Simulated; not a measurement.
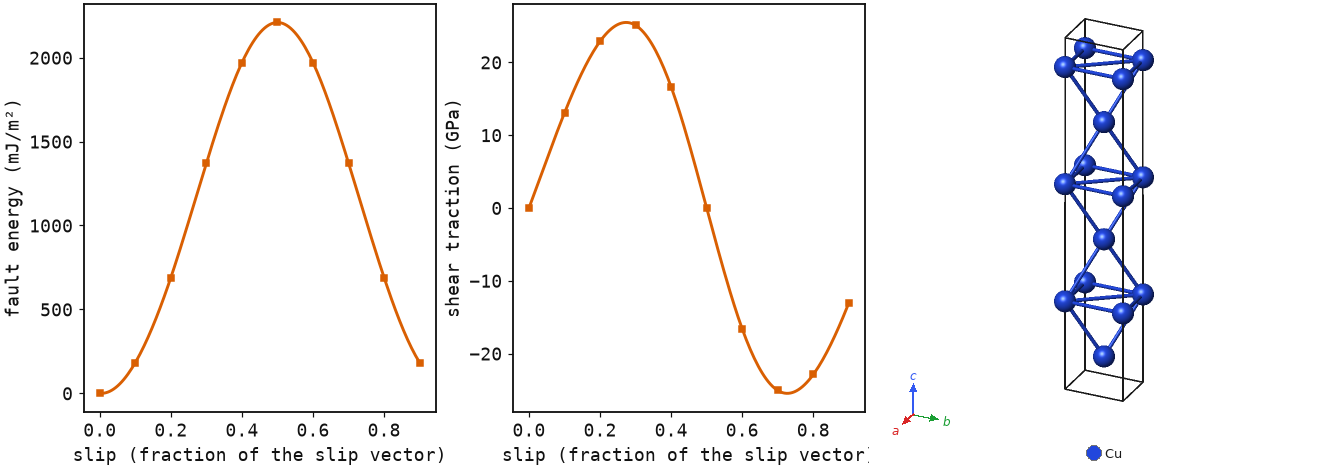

Computed with an electronic-structure code: rigid slide of a crystal across a plane by tilting cell vector c, one fault a cell, unrelaxed, by plane-wave density functional theory with PAW datasets, free energies less that of the undisturbed cell; scalar-relativistic. Level: PBEsol, no spin polarisation.

wave cutoff 420 eV; k mesh 20×20×4; occupations Gaussian; smearing width 0.15 eV; k shift (0, 0, 0) (mesh steps); start as given; height of the cut 0 (fraction of cell vector c); slip vector (1, -1) (multiples of cell vectors a and b).

The given structure:
```xyz
6
Lattice="-1.4428 -1.4428 -1.3761 -1.4428 -1.4428 1.3761 -8.6568 8.6568 0.0000" Properties=species:S:1:pos:R:3 pbc="T T T"
Cu   -2.1640   -0.7215    0.0000
Cu   -7.9352    7.9352    0.0000
Cu   -5.0496    2.1640    0.0000
Cu   -2.1640    2.1640    0.0000
Cu   -7.9352    5.0496    0.0000
Cu   -5.0496    5.0496    0.0000
```

**Figure.** Fault energy and shear traction against slip for Cu, space group I4/mmm (No. 139). The cell is drawn beside the plot.

The points at slip 0.6, 0.7, 0.8 and 0.9 follow from computed ones by symmetry.

The highest fault energy among the points, the barrier to rigid slip along this vector, is 2210 mJ/m² at slip 0.5; no local minimum, hence no metastable fault, shows among the points. The shear traction goes from 0.00 GPa at slip 0.0 to −13.06 GPa at 0.9, not monotonically, with a high of 25.08 GPa at 0.3 and a low of −25.08 GPa at 0.7. The spacing at cut is 2.04 Å.

Limits of the calculation: reference crystal is not relaxed.

Timing: 6 of the runs behind this (PBEsol single point; inputs of 6 atoms) took 15 to 21 s of wall time each (median 17 s), on 2 threads of AMD EPYC 9R45 (Zen 5) or Intel Xeon Platinum 8559C (Emerald Rapids). Launch command: `dft run input.yaml --threads 2 --pin off --max-ram 5120MiB --backend cpu --events-out ev --progress --plain --runs-dir out`. The hosts were shared with other jobs. The program was a development build.
